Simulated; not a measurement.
## Geometry relaxation, with input and output: Ag

- system: Ag (Fm-3m, 1 atom in the cell)
- method: DFT PBE+D3(BJ), scalar-relativistic, plane waves, PAW, no spin polarisation

The structure derives from an entry of the Crystallography Open Database. Figures and captions count atoms from 1; the log counts them from 0 in places.

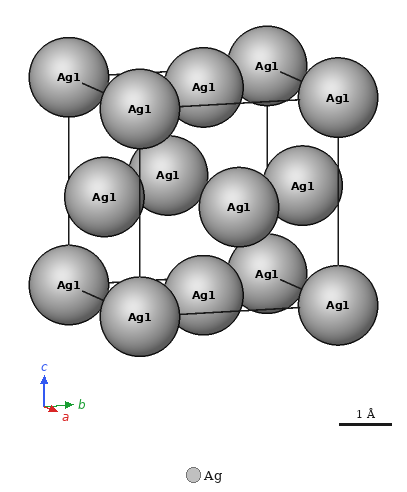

The input geometry (spheres-only view of the cell 4 times as large as that of the calculation, set on its symmetry axes, seen slightly off an axis; atoms are numbered from 1 in the order of the input). An atom can appear more than once, as a periodic image.

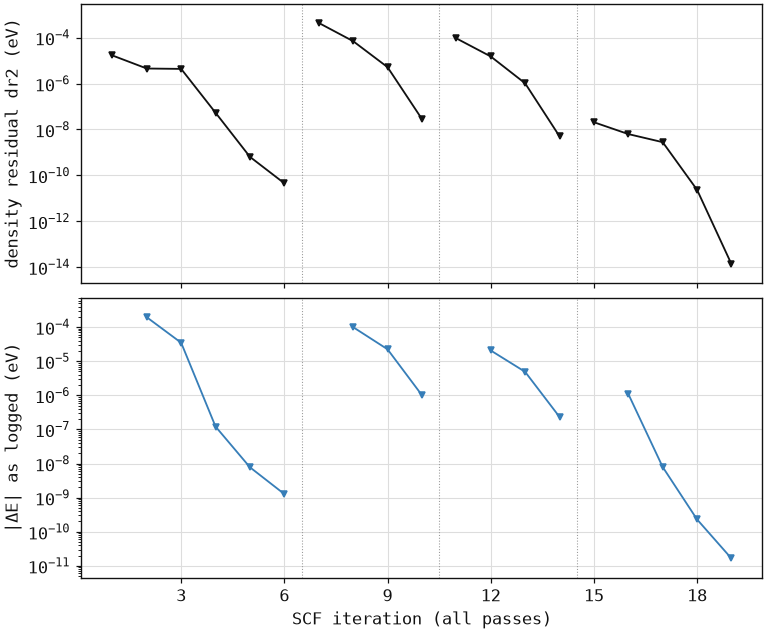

Convergence of the self-consistent field: density residual dr2 and size of the energy change against the SCF iteration. The dotted lines part the SCF passes of the relaxation: geometry steps, rejected trials and re-solves on a re-selected basis. The passes take 6, 4, 4 and 5 iterations.

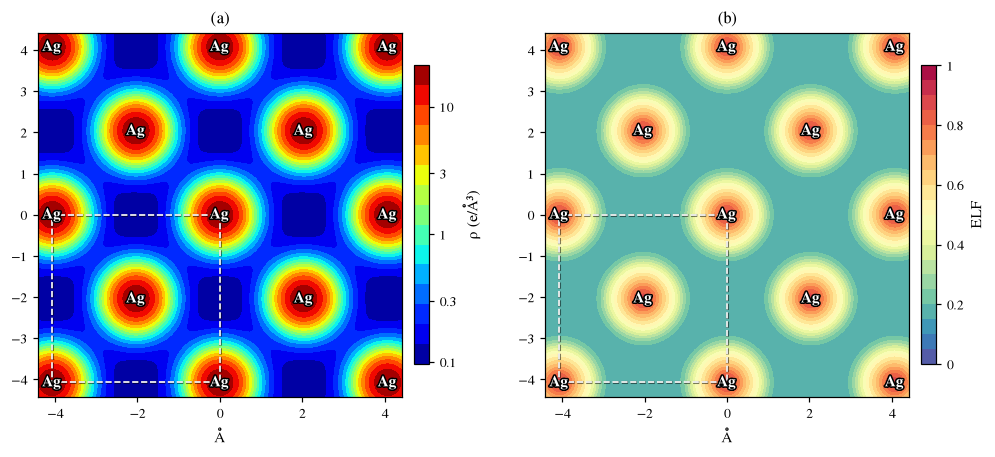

(a) valence charge density (pseudo); (b) electron localisation function on the (010) plane of the conventional cell. The section cuts through Ag sites. Ag–Ag (2.88 Å): ρ at the midpoint is about 0.22 e/Å³; the ELF is about 0.15 at the midpoint; no shared electron pair. Away from the nuclei the density in this plane falls to 0.1 e/Å³ at its lowest. The strong features right at Ag lie inside the PAW spheres (semicore, d or f shells) and say nothing about bonding. The plotted fields are those of the smooth pseudo-waves, so they aren't physical inside the PAW spheres.

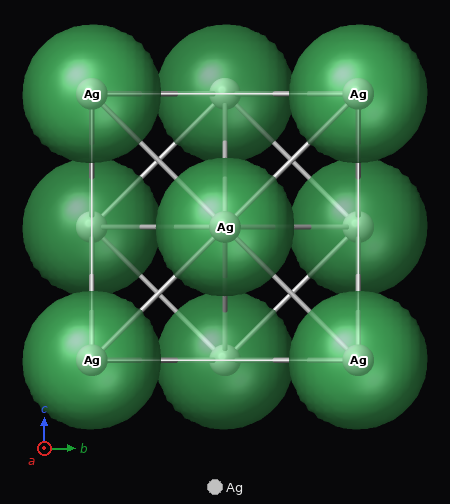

Isosurface of the valence electron density at 0.5 e/Å³ (green), seen along the a axis. Sticks mark near contacts. The outline is the cell set on symmetry axes. At this value the density breaks into separate islands; it holds about 85 % of the electrons treated as valence (semicore included). It is pinched off along the Ag–Ag (2.88 Å) contacts. On the grid the lowest density along these lines, outside the cores, is 0.22 e/Å³ (Ag–Ag, 2.88 Å).

The input and output of the run follow.

## Input file
```yaml
crystal:
  lattice:
    - [0.0, 2.04275, 2.04275]
    - [2.04275, 0.0, 2.04275]
    - [2.04275, 2.04275, 0.0]
  atoms:
    - { symbol: Ag, position: [0.0, 0.0, 0.0] }
basis:
  ecutwfc: 420
kpoints:
  mp_grid: { grid: [18, 18, 18] }
hamiltonian:
  xc: pbe
  dispersion: d3bj
scf:
  occupations: { method: gaussian, width: 0.1 }
output:
  forces: true
  stress: true
  eigenvalues: true
  write_density: true
  write_potential: true
  elf: true
  volumetric_format: npy
relax:
  adjacent_minimum: "off"
  f_tol: 0.005
  max_steps: 80
  cell: { stress_tol: 0.05 }
```

Command:
```bash
dft run input.yaml --threads 4 --pin off --max-ram 10240MiB --backend cpu --events-out ev --progress --plain --runs-dir out
```

## Log
```
Engine: dft, x86_64-unknown-linux-gnu
Pseudopotentials: kind: paw
Pseudopotential: Ag, paw, valence charge 19, recommended cutoff 420 eV (normal), Ag.paw
Functional definition: PBE
  parameter kappa = 0.804
  parameter beta = 0.06672455060314922
  exchange = pbe_x(kappa = kappa, mu = beta*pi^2/3)
  correlation = pbe_c(beta = beta)
Crystal: 1 atoms, lattice volume = 17.048 Å³
Basis set: ecut = 420 eV, 331 PW (Γ), exchange–correlation on 40×40×40 points (8 copies of the dense FFT grid, shifted against one another)
Bands: 14, of which v1, the nominal top of the filled ones, is band 10 counted from 1 (9 counted from 0)
Symmetry: 48 space group operations
Space group: Fm-3m (ITA 225), of the structure as read, at distance tolerance 2.6e-5 Å
k-points: 195 of 5832
Non-local potential: Ag, projectors of the file, l = 0: 3, l = 1: 2, l = 2: 2, l = 3: 1
PAW form: soft (Blöchl's): semilocal exchange-correlation on the pseudo side does not see the compensation charge
PAW one-centre angular grid: Ag, 590 points (default); XC on 64 Gauss nodes
Initial density: superposition of atomic densities (neutral atoms: chi_scale 0, normalization atom), corrected by the library's trained network
Initial wavefunctions: pseudopotential atomic-orbital guess
Functional: x = pbe(κ = 0.804, μ = 0.2195149727645171), c = pbe(β = 0.06672455060314922)
SCF iter   1: F=—  HF=-7591.134515 eV  |F-HF|=—  |Δ(HF+E_count)|=         —  Δρ=8.31e-4  dr2=1.68e-5  ethr=1.77e-3  ⟨swp⟩=4.6  Hψ=13575  notcnv=0
preconditioner: auto → none  [insulator: Δε(μ)=0.173 eV  Ē_g=16.264 eV  σ=0.100 eV  W_gap=0.67  n_scr=8 (ndim 8)  ℏωp=29.8 eV  f_vac=0.000  D(μ)=0.20/eV (n_scr^D=0)  ε∞_Penn≈4.4]
SCF iter   2: F=—  HF=-7591.134710 eV  |F-HF|=—  |Δ(HF+E_count)|=   1.95e-4  Δρ=4.35e-4  dr2=4.53e-6  ethr=8.85e-8  ⟨swp⟩=2.1  Hψ=6187  notcnv=0
SCF iter   3: F=—  HF=-7591.134745 eV  |F-HF|=—  |Δ(HF+E_count)|=   3.48e-5  Δρ=1.85e-4  dr2=4.36e-6  ethr=2.39e-8  ⟨swp⟩=2.0  Hψ=4517  notcnv=0
iter 4 did not close the SCF: its close was put off for the readings that it lacked (scf_convergence_deferred on its scf_iter line)
SCF iter   4: F=-7591.134745 eV  HF=-7591.134745 eV  |F-HF|=3.53e-8  |Δ(HF+E_count)|=   1.21e-7  Δρ=2.09e-5  dr2=5.36e-8  ethr=2.30e-8  ⟨swp⟩=2.2  Hψ=3695  notcnv=0
iter 5 did not close the SCF: its close was put off for the readings that it lacked (scf_convergence_deferred on its scf_iter line)
SCF iter   5: F=-7591.134745 eV  HF=-7591.134745 eV  |F-HF|=1.04e-9  |Δ(HF+E_count)|=   7.75e-9  Δρ=3.90e-6  dr2=6.41e-10  ethr=2.82e-10  ⟨swp⟩=2.0  Hψ=3948  notcnv=0
SCF iter   6: F=-7591.134745 eV  HF=-7591.134745 eV  |F-HF|=2.91e-11  |Δ(HF+E_count)|=   1.27e-9  Δρ=5.61e-7  dr2=4.52e-11  ethr=3.37e-12  ⟨swp⟩=3.9  Hψ=12327  notcnv=0
SCF 1 converged in 6 iterations: F = -7591.134745 eV  dr2 = 4.52e-11
  greatest PAW one-centre occupation: 1.000 electrons in one spin orbital (limit 2), on the Ag atom at site 0 (counted from 0), in its partial waves of l = 0
relax step   1: F+E_penalty+E_count = -7591.13474480 eV  Δ(F+E_penalty+E_count) = +0.000e0 eV  max|allowed force component| = 0.000e0 eV/Å  Δτ_max = 0.0000 Å  P = -0.991 GPa  Ω = 17.048 Å³  (6 SCF iters, dr2 threshold 1.00e-7 eV, accepted)
Crystal: 1 atoms, lattice volume = 16.770 Å³
Initial density: handed on by an earlier stage of this run
Initial wavefunctions: those handed on with the density
iter 1 solved again at ethr=2.43e-6 eV; its pass at ethr=3.10e-3 eV (dr2=4.63e-4 eV) is discarded
SCF iter   1: F=—  HF=-7591.135146 eV  |F-HF|=—  |Δ(HF+E_count)|=         —  Δρ=1.54e-3  dr2=4.40e-4  ethr=2.43e-6  ⟨swp⟩=1.8  Hψ=17696  notcnv=0
preconditioner: auto → none  [insulator: Δε(μ)=0.186 eV  Ē_g=16.416 eV  σ=0.100 eV  W_gap=0.70  n_scr=8 (ndim 8)  ℏωp=30.1 eV  f_vac=0.000  D(μ)=0.19/eV (n_scr^D=0)  ε∞_Penn≈4.4]
SCF iter   2: F=—  HF=-7591.135046 eV  |F-HF|=—  |Δ(HF+E_count)|=   9.98e-5  Δρ=8.94e-4  dr2=7.04e-5  ethr=2.32e-6  ⟨swp⟩=2.2  Hψ=3924  notcnv=0
SCF iter   3: F=—  HF=-7591.135023 eV  |F-HF|=—  |Δ(HF+E_count)|=   2.24e-5  Δρ=2.48e-4  dr2=5.20e-6  ethr=3.70e-7  ⟨swp⟩=2.5  Hψ=4320  notcnv=0
SCF iter   4: F=-7591.135022 eV  HF=-7591.135022 eV  |F-HF|=9.60e-9  |Δ(HF+E_count)|=   1.01e-6  Δρ=2.26e-5  dr2=2.86e-8  ethr=5.26e-10  ⟨swp⟩=5.8  Hψ=14498  notcnv=0
SCF 2 converged in 4 iterations: F = -7591.135022 eV  dr2 = 2.86e-8
relax step   2: F+E_penalty+E_count = -7591.13502235 eV  Δ(F+E_penalty+E_count) = -2.775e-4 eV  max|allowed force component| = 0.000e0 eV/Å  Δτ_max = 0.0000 Å  P = +0.843 GPa  Ω = 16.770 Å³  energy of the carried Pulay correction = +1.193e-4 eV  (4 SCF iters, dr2 threshold 1.00e-7 eV, accepted)
Crystal: 1 atoms, lattice volume = 16.897 Å³
iter 1 solved again at ethr=3.92e-7 eV; its pass at ethr=3.10e-3 eV (dr2=7.45e-5 eV) is discarded
SCF iter   1: F=—  HF=-7591.135316 eV  |F-HF|=—  |Δ(HF+E_count)|=         —  Δρ=7.06e-4  dr2=9.35e-5  ethr=3.92e-7  ⟨swp⟩=2.1  Hψ=17188  notcnv=0
preconditioner: auto → none  [insulator: Δε(μ)=0.179 eV  Ē_g=16.359 eV  σ=0.100 eV  W_gap=0.68  n_scr=8 (ndim 8)  ℏωp=30.0 eV  f_vac=0.000  D(μ)=0.19/eV (n_scr^D=0)  ε∞_Penn≈4.4]
SCF iter   2: F=—  HF=-7591.135296 eV  |F-HF|=—  |Δ(HF+E_count)|=   2.07e-5  Δρ=4.10e-4  dr2=1.52e-5  ethr=3.92e-7  ⟨swp⟩=2.1  Hψ=3932  notcnv=0
SCF iter   3: F=—  HF=-7591.135291 eV  |F-HF|=—  |Δ(HF+E_count)|=   4.89e-6  Δρ=1.10e-4  dr2=1.03e-6  ethr=7.99e-8  ⟨swp⟩=2.5  Hψ=4319  notcnv=0
SCF iter   4: F=-7591.135291 eV  HF=-7591.135291 eV  |F-HF|=1.47e-9  |Δ(HF+E_count)|=   2.33e-7  Δρ=9.47e-6  dr2=5.06e-9  ethr=5.26e-10  ⟨swp⟩=5.0  Hψ=13724  notcnv=0
SCF 3 converged in 4 iterations: F = -7591.135291 eV  dr2 = 5.06e-9
relax step   3: F+E_penalty+E_count = -7591.13529058 eV  Δ(F+E_penalty+E_count) = -2.682e-4 eV  max|allowed force component| = 0.000e0 eV/Å  Δτ_max = 0.0000 Å  P = -0.018 GPa  Ω = 16.897 Å³  energy of the carried Pulay correction = +6.475e-5 eV  (4 SCF iters, dr2 threshold 1.00e-7 eV, accepted)
Initial wavefunctions: pseudopotential atomic-orbital guess (no wavefunctions were taken with the density)
iter 1 solved again at ethr=7.36e-9 eV; its pass at ethr=3.10e-3 eV (dr2=1.40e-6 eV) is discarded
SCF iter   1: F=—  HF=-7591.135222 eV  |F-HF|=—  |Δ(HF+E_count)|=         —  Δρ=2.83e-5  dr2=2.07e-8  ethr=7.36e-9  ⟨swp⟩=3.0  Hψ=21192  notcnv=0
preconditioner: auto → none  [insulator: Δε(μ)=0.179 eV  Ē_g=16.353 eV  σ=0.100 eV  W_gap=0.69  n_scr=8 (ndim 8)  ℏωp=30.0 eV  f_vac=0.000  D(μ)=0.19/eV (n_scr^D=0)  ε∞_Penn≈4.4]
SCF iter   2: F=—  HF=-7591.135223 eV  |F-HF|=—  |Δ(HF+E_count)|=   1.10e-6  Δρ=1.41e-5  dr2=6.31e-9  ethr=1.09e-10  ⟨swp⟩=2.2  Hψ=3932  notcnv=0
SCF iter   3: F=—  HF=-7591.135223 eV  |F-HF|=—  |Δ(HF+E_count)|=   7.91e-9  Δρ=5.28e-6  dr2=2.80e-9  ethr=3.32e-11  ⟨swp⟩=2.1  Hψ=3764  notcnv=0
SCF iter   4: F=—  HF=-7591.135223 eV  |F-HF|=—  |Δ(HF+E_count)|=  2.29e-10  Δρ=6.16e-7  dr2=2.35e-11  ethr=1.47e-11  ⟨swp⟩=2.3  Hψ=3989  notcnv=0
SCF iter   5: F=-7591.135223 eV  HF=-7591.135223 eV  |F-HF|=9.09e-13  |Δ(HF+E_count)|=  1.64e-11  Δρ=1.27e-8  dr2=1.36e-14  ethr=1.00e-12  ⟨swp⟩=4.2  Hψ=9162  notcnv=0
SCF 4 converged in 5 iterations: F = -7591.135223 eV  dr2 = 1.36e-14
relax step   4: F+E_penalty+E_count = -7591.13522340 eV  Δ(F+E_penalty+E_count) = +6.718e-5 eV  max|allowed force component| = 0.000e0 eV/Å  Δτ_max = 0.0000 Å  P = -0.015 GPa  Ω = 16.897 Å³  stress off target by 1.45e-2 GPa  SCF on the basis re-selected at this cell (its energy is not comparable with the rows above)  (5 SCF iters)
basis re-selected at this cell: Δ(F+E_penalty+E_count) = +6.718e-5 eV, ΔP = +0.003 GPa vs the last step (what re-selecting the basis moved, of the pressure what is left beyond the Pulay correction that the steps carried, after the strain that the cell walked since its last selection, with what the two solves' SCF thresholds leave and, on support functions, any second-order correction that the steps lacked; it is no measure of the basis error at this ecutwfc). This SCF's stress stands 1.45e-2 GPa from its target on what of the cell is left free (relax.cell.stress_tol is 5.00e-2 GPa) and its largest allowed force component is 0.00e0 eV/Å (relax.f_tol is 5.00e-3 eV/Å): within both
SCF converged after 5 iterations
Free energy (F): -7591.135223 eV
Harris-Foulkes:  -7591.135223 eV  (|F-HF|=9.09e-13)
Internal energy: -7591.134249 eV  (E = F + TS)
E sigma→0 (E₀):  -7591.134736 eV
Entropy (-TS):   -0.000975 eV (-0.975 meV/atom)
Fermi energy:    17.547396 eV
--- Per-component energies (eV) ---
  E_band       = -230.568331
  E_kinetic    = 527.710171
  E_local      = -2179.560699  (includes V_loc(G=0)·N_el)
  E_nonlocal   = 79.837195
  E_hartree    = 994.013146
  E_xc         = -185.169350
  E_vxc        = -235.319576  (∫ρ·V_xc dr)
  E_paw        = -3901.867056  (= ΣΔE_a)
  E_vpaw       = -411.262038  (= ΣTr[D̂ρ^β])
  E_aug_tail   = 0.000325  (compensation charges beyond the density's cutoff)
  E_ewald      = -2925.503386
  E_disp       = -0.594594  (pairwise vdW)
  E_smearing   = -0.000975  (= −TS)
  E_closure    = -0.000000  (closes the sum)
  Σ components = -7591.135223   (vs F -7591.135223, Δ=0.00e0)
--- Forces (eV/Å), atoms counted from 1 ---
  atom   1  Ag    -0.00000000     0.00000000     0.00000000
  max |Σ_I F_I| component: 5.75e-32 eV/Å
--- Stress (GPa, compression-positive) ---
       -0.014541       0.000000       0.000000
       -0.000000      -0.014541       0.000000
        0.000000       0.000000      -0.014541
  P = ⅓ Tr σ = -0.0145 GPa (-0.145 kbar)
--- Band table (eV; the first three rows and the last of 195) ---
  k-point 0: bands = ["-74.4146", "-37.8029", "-37.8029", "-37.8029", "9.7240", "12.7543", "12.7543", "12.7543", "13.8101", "13.8101", "33.4750", "37.1073", "37.1073", "37.1073"]
  k-point 1: bands = ["-74.4141", "-37.8080", "-37.8036", "-37.8036", "9.8217", "12.7311", "12.7818", "12.7818", "13.7993", "13.7993", "33.5025", "36.2952", "37.1552", "37.1552"]
  k-point 2: bands = ["-74.4125", "-37.8229", "-37.8059", "-37.8059", "10.1041", "12.6768", "12.8534", "12.8534", "13.7781", "13.7781", "33.3095", "34.8852", "37.2760", "37.2760"]
  k-point 194: bands = ["-74.3907", "-37.9248", "-37.9081", "-37.8690", "11.8132", "12.2166", "12.7516", "13.8479", "14.8352", "22.8788", "24.2595", "24.6089", "25.8767", "39.2808"]
--- Relaxed structure (3 steps of the walk, 3 accepted, 1 SCFs on fresh bases) ---
  F+E_penalty+E_count = -7591.13522340 eV   max|allowed force component| = 0.000e0 eV/Å   (the final SCF, on the basis selected at the relaxed cell)
  cell:  # Å, volume = 16.8968 Å³
    - [-8.018294130276587e-51, 2.0366888255932065, 2.0366888255932065]
    - [2.0366888255932065, -5.732293537007541e-35, 2.0366888255932065]
    - [2.0366888255932065, 2.0366888255932065, -1.9107645123358472e-35]
  atoms:
    - { symbol: Ag, position: [0.0, 0.0, 0.0] }
```

## Trajectory as extended XYZ (Å, eV, eV/Å), 4 frames, from step=1 to step=4
```
1
Lattice="0.0000 2.0427 2.0427 2.0427 0.0000 2.0427 2.0427 2.0427 0.0000" Properties=species:S:1:pos:R:3:forces:R:3 step=1 energy=-7591.13475 pressure_GPa=-0.99
Ag    0.0000    0.0000    0.0000    0.0000   0.0000   0.0000
1
Lattice="0.0000 2.0316 2.0316 2.0316 0.0000 2.0316 2.0316 2.0316 0.0000" Properties=species:S:1:pos:R:3:forces:R:3 step=2 energy=-7591.13502 pressure_GPa=0.84
Ag    0.0000    0.0000    0.0000    0.0000   0.0000   0.0000
1
Lattice="0.0000 2.0367 2.0367 2.0367 0.0000 2.0367 2.0367 2.0367 0.0000" Properties=species:S:1:pos:R:3:forces:R:3 step=3 energy=-7591.13529 pressure_GPa=-0.02
Ag    0.0000    0.0000    0.0000    0.0000   0.0000   0.0000
1
Lattice="0.0000 2.0367 2.0367 2.0367 0.0000 2.0367 2.0367 2.0367 0.0000" Properties=species:S:1:pos:R:3:forces:R:3 step=4 energy=-7591.13522 pressure_GPa=-0.01
Ag    0.0000    0.0000    0.0000    0.0000   0.0000   0.0000
```

## Results in brief

| quantity | value |
| --- | --- |
| outcome | converged |
| space group (tolerance 0.01 Å) | Fm-3m (225) |
| electrons treated | 19 |
| free energy | −7591.1352 eV |
| Fermi energy | 17.547 eV |
| gap on the k-point mesh | none (metallic) |
| pressure | −0.01 GPa |
| final volume | 16.90 Å³ |
| largest force (length of the vector) at the end | under 0.001 eV/Å |
| final cell | a = 2.880 Å, b = 2.880 Å, c = 2.880 Å, α = 60.00°, β = 60.00°, γ = 60.00° |
| hardware | 4 threads of Intel Xeon @ 2.70GHz, 189 GiB of memory available, shared host |
| wall time | 4.8 s (CPU time 14 s) |
| peak memory | 0.38 GiB |
